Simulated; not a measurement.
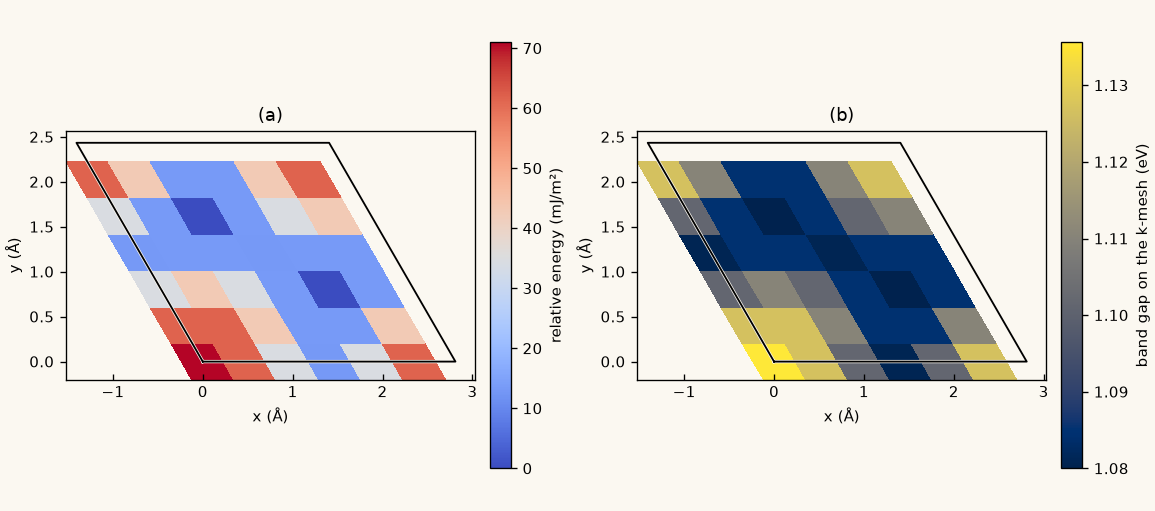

A bilayer of two NiO₂ sheets (1T type), the upper one turned by 180 degrees about the normal (6 atoms in the cell). The upper layer of a bilayer is slid over the lower one; relaxed at each slide: the heights of all atoms; the origin of the map has O4 above O3. Places are given modulo a cell vector. The map is drawn in real space over the plane of the slide. Grid: 6 × 6 points; 7 points were computed and 29 follow by symmetry. Energies are in mJ/m², from the lowest grid point. Method: DFT PBE+D3(BJ), scalar-relativistic, plane waves, PAW. Settings: cutoff 420 eV, k-mesh 12×12×1, gaussian smearing 0.05 eV, no spin polarisation.

Panel (a) is the energy and panel (b) the computed band gap on the k-mesh on the same grid.

Drawn: one coloured cell a grid point, the outline of one cell of the plane.

How does the band gap on the k-mesh vary over the map, and what is it at the lowest grid point?

It runs from 1.08 eV at (2/6, 4/6) of the cell vectors to 1.14 eV at (0/6, 0/6) of the cell vectors. At the lowest grid point, (2/6, 4/6) of the cell vectors, it is 1.08 eV.

Time and hardware: the run behind this (6 atoms in its input) took 15 min of wall time on one thread of AMD EPYC 7R43 (Zen 3). The command was `dft run input.yaml --threads 1 --pin off --max-ram 3072MiB --backend cpu --events-out ev --progress --plain --runs-dir out`. The host was shared, so the time is rough. The program was a development build.
